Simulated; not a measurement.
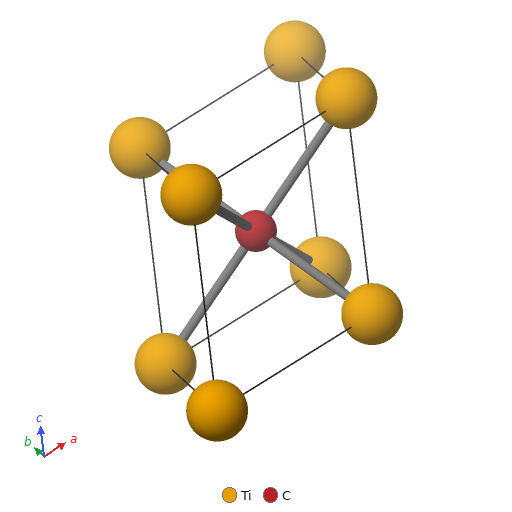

System: TiC, space group Fm-3m (No. 225). The picture shows the cell.

The given structure:
```yaml
crystal:
  lattice:
    - [0.00000, 2.16400, 2.16400]
    - [2.16400, 0.00000, 2.16400]
    - [2.16400, 2.16400, 0.00000]
  atoms:
    - { symbol: Ti, position: [0.00000, 0.00000, 0.00000] }
    - { symbol: C, position: [0.50000, 0.50000, 0.50000] }
```

Computed with an electronic-structure code: one atom of a crystal moved over a plane, all else fixed, by plane-wave density functional theory with PAW datasets, free energies less that of the undisturbed cell. Level: PBEsol, no spin polarisation.

wave cutoff 420 eV; k mesh 18×18×18; occupations Gaussian; smearing width 0.15 eV; k shift (0, 0, 0) (mesh steps); start as given; moved atom 1; direction 1 (0.7071, 0.7071, 0) (Cartesian unit vector); direction 2 (0, 0, 1) (Cartesian unit vector).

Predict the map of the energy change over displacement d2 and displacement d1. The grid: displacement d2 −0.2, −0.1, 0, 0.1, 0.2 Å; displacement d1 −0.2, −0.1, 0, 0.1, 0.2 Å.

At the origin the energy is lower than all eight neighbouring grid points, so a minimum lies at or close to the given structure. The energy change is least, 0.0000 eV/cell, at displacement d2 of 0 Å and displacement d1 of 0 Å, and largest, 0.3338 eV/cell, at displacement d2 of −0.2 Å and displacement d1 of −0.2 Å (and at equivalent points).

Energy change (eV/cell); rows displacement d1 (Å), columns displacement d2 (Å):
```csv
,-0.2,-0.1,0,0.1,0.2
-0.2,0.3338,0.2113,0.1761,0.2113,0.3338
-0.1,0.2246,0.0887,0.0458,0.0887,0.2246
0,0.1872,0.0463,0.0000,0.0463,0.1872
0.1,0.2246,0.0887,0.0458,0.0887,0.2246
0.2,0.3338,0.2113,0.1761,0.2113,0.3338
```

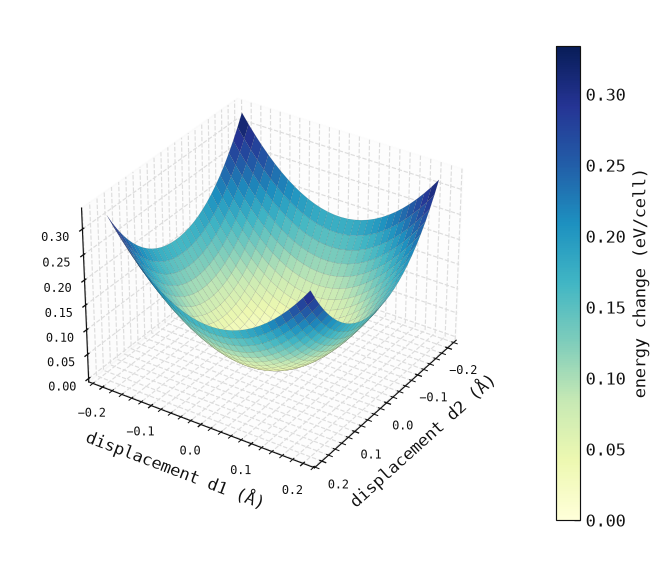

Caveats: reference crystal is not relaxed.

Run times: 9 of the runs behind this (PBEsol single point; inputs of 2 atoms) took 4.8 s to 1.8 min of wall time each (median 45 s), on one thread of Arm Neoverse V1 or Intel Xeon at 2.5 GHz (Skylake/Cascade Lake). Launch command: `dft run input.yaml --threads 1 --pin off --max-ram 2560MiB --backend cpu --events-out ev --progress --plain --runs-dir out`. The hosts were shared, so the times are rough. The program was a development build.
